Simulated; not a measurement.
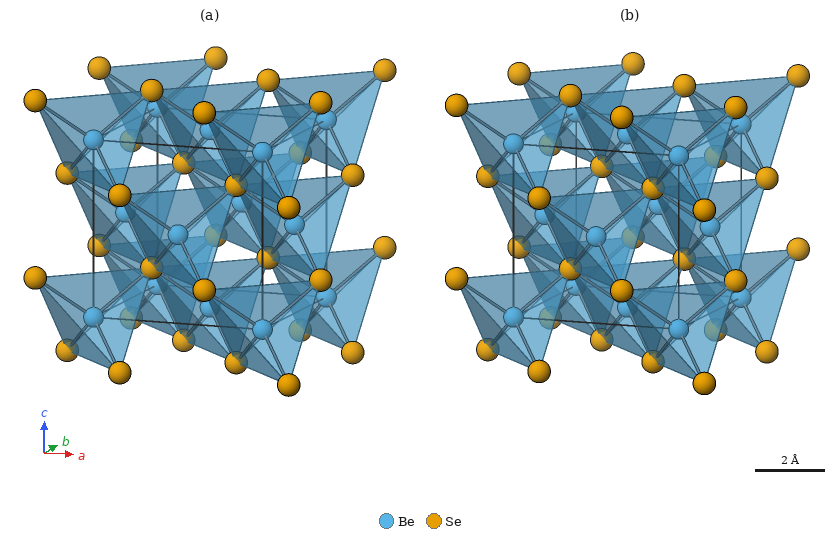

Left: a symmetric starting cell of BeSe (made from another compound by putting Se in place of Te). Right: the same structure after one change, at the same scale. The picture is a polyhedral view of the conventional cell (4 times the calculation's cell), seen from a free direction. Lengths and directions refer to the drawn axes.

Computed with an electronic-structure code, DFT PBE, scalar-relativistic, plane waves, PAW. (plane-wave cutoff 420 eV; k-point mesh 8 × 8 × 8; occupations gaussian; smearing width 0.02 eV; no spin polarisation)

> Which change leads from the left to the right?

All lengths are scaled by −2.2 % (volume −6.5 %), the atoms keeping their fractional coordinates. No relaxation follows. The starting cell wasn't computed here and needn't be at equilibrium, so the pressure needn't be due to the change alone.

> How do the computed properties respond?

Near-neighbour distances before and after: Be–Se 2.288 → 2.237 Å. The space group stays F-43m (No. 216). The pressure is 0.5 GPa (not all of it need come from the change, since the unchanged cell can be under pressure at this level too). All forces vanish by symmetry.

Timing: the PBE single point behind this (2 atoms in its input) needed 2 s on one thread (processor not recorded). The command was `dft run input.yaml --threads 1 --pin off --max-ram 1331MiB --backend cpu --events-out ev --progress --plain --runs-dir out`. The program was a development build.
